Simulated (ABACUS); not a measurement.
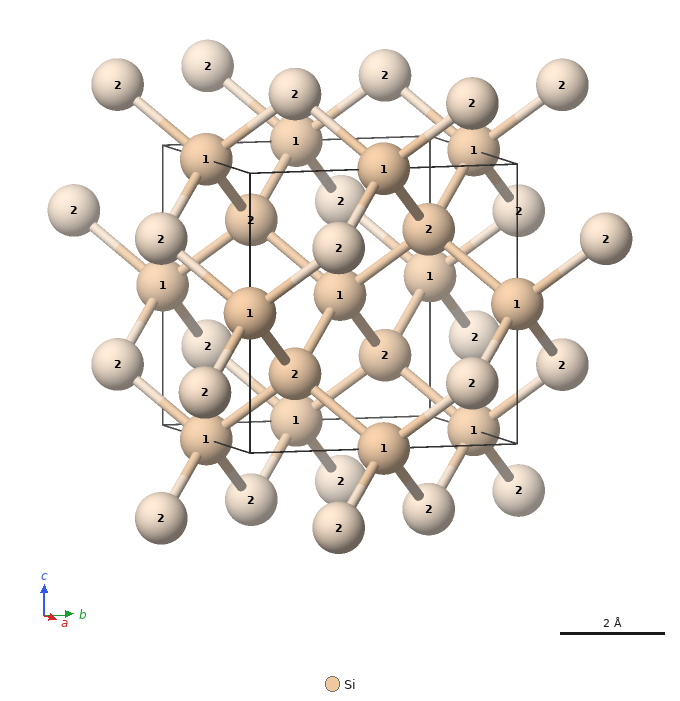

Fig. 1: The structure as given in the input (ball-and-stick view of the cell 4 times as large as that of the calculation, set on its symmetry axes, seen slightly off an axis; neighbours outside the cell are drawn fainter; atoms are numbered from 1 in the order of the input). Near neighbours in the crystal (not all of them lie inside the picture): Si has 4 Si at 2.36 Å.

# Band-structure run of Si (part 1 of 2)

System: Si (Fd-3m, 2 atoms in the cell).
Method: Kohn-Sham DFT of a periodic cell, LDA, PseudoDojo NC SR 0.4.1 LDA stringent, no spin polarisation (ABACUS 3.10.1).

The structure derives from a Materials Project entry.

**The input**
```
INPUT_PARAMETERS
suffix              Si
calculation         scf
basis_type          lcao
pseudo_dir          ./
orbital_dir         ./
symmetry            1
dft_functional      pz
ecutwfc             100
pseudo_rcut         10
nspin               1
nbands              14
ks_solver           genelpa
smearing_method     fd
smearing_sigma      0.00367493
scf_thr             1e-07
scf_nmax            100
mixing_type         broyden
mixing_beta         0.7
cal_force           1
cal_stress          1
out_mul             1
out_chg             1
```

**File STRU**
```
ATOMIC_SPECIES
Si 28.0850 Si.upf

NUMERICAL_ORBITAL
Si_confined-atom_7au_2s2p1d.orb

LATTICE_CONSTANT
1.8897261246

LATTICE_VECTORS
0.0000000000 2.7218511865 2.7218511865
2.7218511865 0.0000000000 2.7218511865
2.7218511865 2.7218511865 0.0000000000

ATOMIC_POSITIONS
Direct

Si
0.0
2
0.5000000000 0.5000000000 0.5000000000 1 1 1
0.7500000000 0.7500000000 0.7500000000 1 1 1
```

**File KPT**
```
K_POINTS
0
Gamma
7 7 7 0 0 0
```

Machine: 4 threads of Intel Xeon (Granite Rapids), 16 GiB of memory available, shared host.

Run as:
```bash
OMP_NUM_THREADS=1 mpirun -np 4 abacus > log
```

**Log**
```
ABACUS v3.10.1

               Atomic-orbital Based Ab-initio Computation at UStc

 ------------------------------------------------------------------------------------

 READING GENERAL INFORMATION
                           global_out_dir = OUT.Si/
                           global_in_card = INPUT
                               pseudo_dir = ./
                              orbital_dir = ./
                                    DSIZE = 4
                                    GSIZE = 1

 READING UNITCELL INFORMATION
                                    ntype = 1
                  lattice constant (Bohr) = 1.88973
              lattice constant (Angstrom) = 1

 READING ATOM TYPE 1
                               atom label = Si
                      L=0, number of zeta = 2
                      L=1, number of zeta = 2
                      L=2, number of zeta = 1
             number of atom for this type = 2

                        TOTAL ATOM NUMBER = 2
DIRECT COORDINATES
    atom                   x                   y                   z     mag                  vx                  vy                  vz
taud_Si1            0.5000000000        0.5000000000        0.5000000000  0.0000        0.0000000000        0.0000000000        0.0000000000
taud_Si2            0.7500000000        0.7500000000        0.7500000000  0.0000        0.0000000000        0.0000000000        0.0000000000

                          Volume (Bohr^3) = 272.157
                             Volume (A^3) = 40.3295

 Lattice vectors: (Cartesian coordinate: in unit of a_0)
                   +0            +2.72185            +2.72185
             +2.72185                  +0            +2.72185
             +2.72185            +2.72185                  +0
 Reciprocal vectors: (Cartesian coordinate: in unit of 2 pi/a_0)
            -0.183699           +0.183699           +0.183699
            +0.183699           -0.183699           +0.183699
            +0.183699           +0.183699           -0.183699
 The esolver type has been set to : ksdft_lcao

                PAO radial cut off (Bohr) = 10

 Read in pseudopotential file is Si.upf
                     pseudopotential type = NC
          exchange-correlation functional = SLAPWNOGXNOGC
                 nonlocal core correction = 1
                        valence electrons = 4
                                     lmax = 2
                           number of zeta = 2
                     number of projectors = 6
                           L of projector = 0
                           L of projector = 0
                           L of projector = 1
                           L of projector = 1
                           L of projector = 2
                           L of projector = 2
 XC functional updated to : pz
          exchange-correlation functional = PZ
     initial pseudo atomic orbital number = 8

 SETUP THE ELECTRONS NUMBER
            electron number of element Si = 4
      total electron number of element Si = 8
            AUTOSET number of electrons:  = 8
                           occupied bands = 4
                                   NLOCAL = 26
                                   NBANDS = 14
                                   NBANDS = 14
                                   NLOCAL = 26

 SETUP THE PLANE WAVE BASIS
 energy cutoff for charge/potential (unit:Ry) = 400
            fft grid for charge/potential = [ 48, 48, 48 ]
                        fft grid division = [ 4, 4, 4 ]
        big fft grid for charge/potential = [ 12, 12, 12 ]
                                     nbxx = 432
                                     nrxx = 27648

 SETUP PLANE WAVES FOR CHARGE/POTENTIAL
                    number of plane waves = 36685
                         number of sticks = 1459

 PARALLEL PW FOR CHARGE/POTENTIAL
     PROC   COLUMNS(POT)             PW
        1            365           9172
        2            365           9172
        3            364           9170
        4            365           9171
 --------------- sum -------------------
        4           1459          36685
                            number of |g| = 358
                                  max |g| = 36.1748
                                  min |g| = 0

----------- Double Check Mixing Parameters Begin ------------
mixing_type: broyden
mixing_beta: 0.7
mixing_gg0: 1
mixing_gg0_min: 0.1
mixing_ndim: 8
----------- Double Check Mixing Parameters End ------------

 LATTICE VECTORS: (CARTESIAN COORDINATE: IN UNIT OF A0)
                   +0            +2.72185            +2.72185
             +2.72185                  +0            +2.72185
             +2.72185            +2.72185                  +0
                       right hand lattice = 1
                                   NORM_A = 3.84928
                                   NORM_B = 3.84928
                                   NORM_C = 3.84928
                           ALPHA (DEGREE) = 60
                           BETA  (DEGREE) = 60
                           GAMMA (DEGREE) = 60

 The lattice vectors have been changed (STRU_SIMPLE.cif)

(for optimal symmetric configuration:)
                             BRAVAIS TYPE = 3
                     BRAVAIS LATTICE NAME = 03. Cubic F (face-centered)
                                    ibrav = 3
                                    IBRAV = 3
                                  BRAVAIS = FACE CENTERED CUBIC
                       LATTICE CONSTANT A = 5.4437
Original cell was already a primitive cell.
                        ROTATION MATRICES = 48
              PURE POINT GROUP OPERATIONS = 24
                   SPACE GROUP OPERATIONS = 48
                                       C2 = 3
                                       C3 = 8
                                       C4 = 0
                                       C6 = 0
                                       S1 = 6
                                       S3 = 0
                                       S4 = 6
                                       S6 = 0
                              POINT GROUP = T_d
               POINT GROUP IN SPACE GROUP = O_h

 SETUP K-POINTS
                                    nspin = 1
                   Input type of k points = Monkhorst-Pack(Gamma)
                                   nkstot = 343
                       right hand lattice = 1
(for reciprocal lattice: )
                             BRAVAIS TYPE = 2
                     BRAVAIS LATTICE NAME = 02. Cubic I (body-centered)
                                    ibrav = 2
                       right hand lattice = 1
(for k-lattice: )
                             BRAVAIS TYPE = 2
                     BRAVAIS LATTICE NAME = 02. Cubic I (body-centered)
                                    ibrav = 2
                       right hand lattice = 1
                        ROTATION MATRICES = 48
                               nkstot_ibz = 20
K-POINTS REDUCTION ACCORDING TO SYMMETRY
     IBZ    DIRECT_X    DIRECT_Y    DIRECT_Z  WEIGHT  ibz2bz
       1  0.00000000  0.00000000  0.00000000  0.0029       0
       2  0.14285714  0.14285714  0.14285714  0.0233       1
       3  0.28571429  0.28571429  0.28571429  0.0233       2
       4  0.42857143  0.42857143  0.42857143  0.0233       3
       5  0.14285714  0.14285714  0.00000000  0.0175       8
       6  0.28571429  0.14285714  0.28571429  0.0700       9
       7  0.42857143  0.28571429  0.42857143  0.0700      10
       8 -0.42857143  0.42857143  0.42857143  0.0700      11
       9  0.42857143  0.28571429  0.28571429  0.0700      12
      10  0.28571429  0.14285714  0.14285714  0.0350      13
      11  0.28571429  0.28571429  0.00000000  0.0175      16
      12  0.42857143  0.42857143  0.14285714  0.0700      17
      13 -0.28571429  0.42857143  0.42857143  0.0700      18
      14 -0.42857143  0.28571429  0.28571429  0.0350      19
      15  0.42857143  0.42857143  0.00000000  0.0175      24
      16 -0.14285714  0.42857143  0.42857143  0.0350      25
      17  0.42857143  0.28571429  0.14285714  0.0700      66
      18 -0.42857143  0.42857143  0.28571429  0.1399      67
      19 -0.42857143  0.42857143  0.14285714  0.0700      74
      20 -0.28571429  0.42857143  0.28571429  0.0700      75

                               nkstot now = 20
[... K-POINTS DIRECT COORDINATES: 20 rows ...]

           k-point number in this process = 20
       minimum distributed K point number = 20
[... stars of the k points ...]

[... K-POINTS CARTESIAN COORDINATES: 20 rows ...]

[... K-POINTS DIRECT COORDINATES: 20 rows ...]

 SETUP PLANE WAVES FOR WAVE FUNCTIONS
     energy cutoff for wavefunc (unit:Ry) = 100
              fft grid for wave functions = [ 48, 48, 48 ]
                    number of plane waves = 5961
                         number of sticks = 433

 PARALLEL PW FOR WAVE FUNCTIONS
     PROC   COLUMNS(POT)             PW
        1            109           1492
        2            108           1489
        3            108           1489
        4            108           1491
 --------------- sum -------------------
        4            433           5961

 SET NONLOCAL PSEUDOPOTENTIAL PROJECTORS
 max number of nonlocal projetors among all species is 6

 -------------------------------------------
 SELF-CONSISTENT
 -------------------------------------------

 SETUP SEARCHING RADIUS FOR PROGRAM TO SEARCH ADJACENT ATOMS
                  longest orb rcut (Bohr) = 7
   longest nonlocal projector rcut (Bohr) = 1.94
                     search radius (Bohr) = 17.9
              searching radius is (Bohr)) = 17.9
         searching radius unit is (Bohr)) = 1.89
                         PeriodicBoundary = 1
                        Radius(unit:lat0) = 9.46
                                   glayer = [ 5, 5, 5 ]
                             glayer_minus = [ 4, 4, 4 ]

Find the coordinate range of the input atom(unit:lat0).
                                  min_tau = [ -19.1, -19.1, -19.1 ]
                                  max_tau = [ 25.9, 25.9, 25.9 ]
                                BoxNumber = [ 9, 9, 9 ]

 SETUP EXTENDED REAL SPACE GRID FOR GRID INTEGRATION
                          real space grid = [ 48, 48, 48 ]
                 big cell numbers in grid = [ 12, 12, 12 ]
             meshcell numbers in big cell = [ 4, 4, 4 ]
                        extended fft grid = [ 15, 15, 15 ]
                dimension of extened grid = [ 43, 43, 43 ]
                            UnitCellTotal = 125
              Atom number in sub-FFT-grid = 2
    Local orbitals number in sub-FFT-grid = 26
                                ParaV.nnr = 12427
                                 init_chg = atomic

 LCAO ALGORITHM --------------- ION=   1  ELEC=   1--------------------------------

 Density error is 0.150046082443
----------------------------------------------------------
     Energy           Rydberg                 eV
----------------------------------------------------------
 E_KohnSham     -17.0405691019       -231.8488369486
 E_Harris       -16.8332380150       -229.0279527935
 E_Fermi        0.4321155339         5.8792334551
----------------------------------------------------------

 LCAO ALGORITHM --------------- ION=   1  ELEC=   2--------------------------------

 Density error is 0.0454033511905
----------------------------------------------------------
     Energy           Rydberg                 eV
----------------------------------------------------------
 E_KohnSham     -17.0409432733       -231.8539278117
 E_Harris       -16.9776316978       -230.9925296350
 E_Fermi        0.4499125573         6.1213743809
----------------------------------------------------------

 LCAO ALGORITHM --------------- ION=   1  ELEC=   3--------------------------------

 Density error is 0.00351645640536
----------------------------------------------------------
     Energy           Rydberg                 eV
```
